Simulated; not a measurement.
Consider ZnO.

```cif
data_structure
_symmetry_space_group_name_H-M 'P 1'
_symmetry_Int_Tables_number 1
_cell_length_a 3.3110
_cell_length_b 3.3110
_cell_length_c 6.0032
_cell_angle_alpha 90.000
_cell_angle_beta 90.000
_cell_angle_gamma 120.000
_cell_volume 57.00
loop_
_atom_site_label
_atom_site_type_symbol
_atom_site_fract_x
_atom_site_fract_y
_atom_site_fract_z
_atom_site_occupancy
Zn1 Zn 0.00000 0.00000 0.75000 1
Zn2 Zn 0.00000 0.00000 0.25000 1
O1 O 0.33333 0.66667 0.25000 1
O2 O 0.66667 0.33333 0.75000 1
```

Space group P6₃/mmc; a cell that goes back to a database of computed crystals (as listed there, or changed since), not necessarily the ambient phase; computed pressure about −4 GPa in this cell.

Computed with DFT PBE+D3(BJ), scalar-relativistic, plane waves, PAW.

Question: What can the converged valence pseudo-density and electron localisation function tell about the bonding?

Answer: Zn–O (1.91 Å): ρ is about 0.69 e/Å³ halfway; the ELF peaks at about 0.80 in the valence shell of O, 0.6 Å from its nucleus, and is about 0.30 at the midpoint (no shared electron pair shows on this line).

Question: Does the calculation make it a metal, or give it a gap?

Answer: It is gapped, with a Kohn–Sham gap of 0.64 eV on the k-point mesh, an upper bound to the gap of this method.

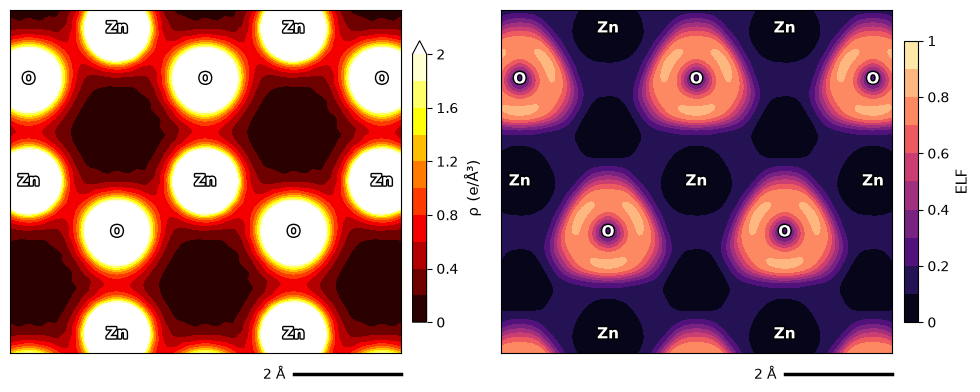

Computed valence pseudo-density and electron localisation function on the (001) plane of the conventional cell, in this order. 

The density is the valence pseudo-density of a PAW calculation; it isn't the true density close to the nuclei.

The PBE+D3(BJ) single point behind this (4 atoms in its input) needed 2.1 s (wall time) on one thread of AMD EPYC 9R45 (Zen 5), with a peak memory of 0.41 GiB. The command was `dft run input.yaml --threads 1 --pin off --max-ram 2560MiB --backend cpu --events-out ev --progress --plain --runs-dir out`. The host was shared, so the time is rough. The program was a development build.
